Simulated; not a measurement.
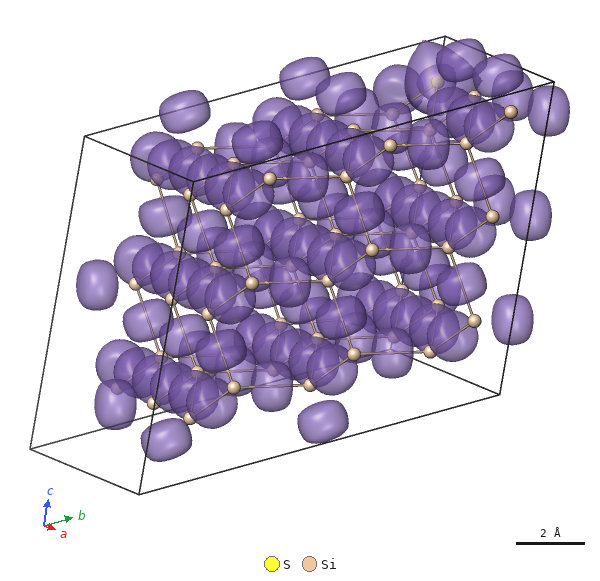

The picture shows: Si$_{53}$S (cell with a defect). Isosurface of the electron localisation function at 0.75 (purple), seen slightly off an axis. Core shells and regions of very low density are left out. Sticks mark near contacts.

All numbers below come from DFT PBE, scalar-relativistic, plane waves, PAW.

Core electrons are frozen (PAW), and the valence fields are smoothed inside the atomic spheres.

Q: Describe the localisation domains.

A: At this value the surface marks out 104 regions between bonded Si–Si atoms (shared pairs) and one region on S in which the atom's valence shell and bonds are merged, counted in one cell of 54 atoms. Any copies at cell faces, edges or corners count once. Along the contacts the grid gives the following. Si–Si (2.35 Å): the ELF peaks at about 0.95 between the atoms; localised, covalent bonding. Si–S (2.46 Å): the ELF peaks at about 0.90 between the atoms (localised, covalent bonding).

Cost: a run of the PBE relaxation behind this (54 atoms in its input) took 84 s on 4 threads of Intel Xeon Platinum 8488C (Sapphire Rapids), with a peak memory of 4.7 GiB. The host was shared, so the time is rough. The program was a development build.
